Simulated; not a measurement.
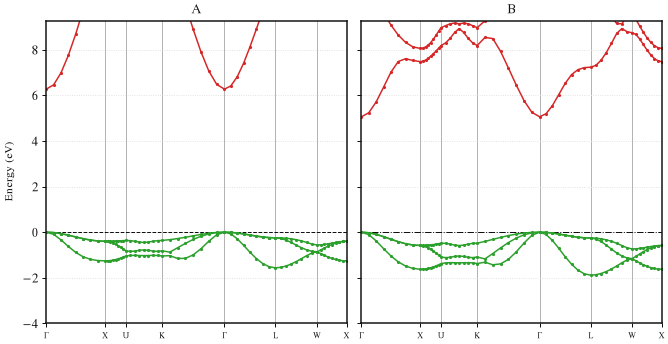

Band structures of two compounds with space group Fm-3m and 2 atoms in the cell that differ in one element, each in its own cell. Zero is the valence-band top, or the Fermi level for a metal. Computed with an electronic-structure code: DFT, PBE, PAW with the program's default frozen-core files, scalar-relativistic, no spin polarisation.

**Which panel is which compound? They are NaF and NaCl.**

A is NaF; B is NaCl. Gaps along the path: NaF 6.27 eV (direct), at 12.5 Å³ per atom; NaCl 5.06 eV (direct), at 22.7 Å³ per atom. Going from F to the heavier Cl narrows the gap by 1.21 eV.

Of two timed runs behind this (inputs of 2 atoms), the shorter took 9.9 s of wall time and the longer 11 s, on one thread (processor not recorded). The program was a development build.
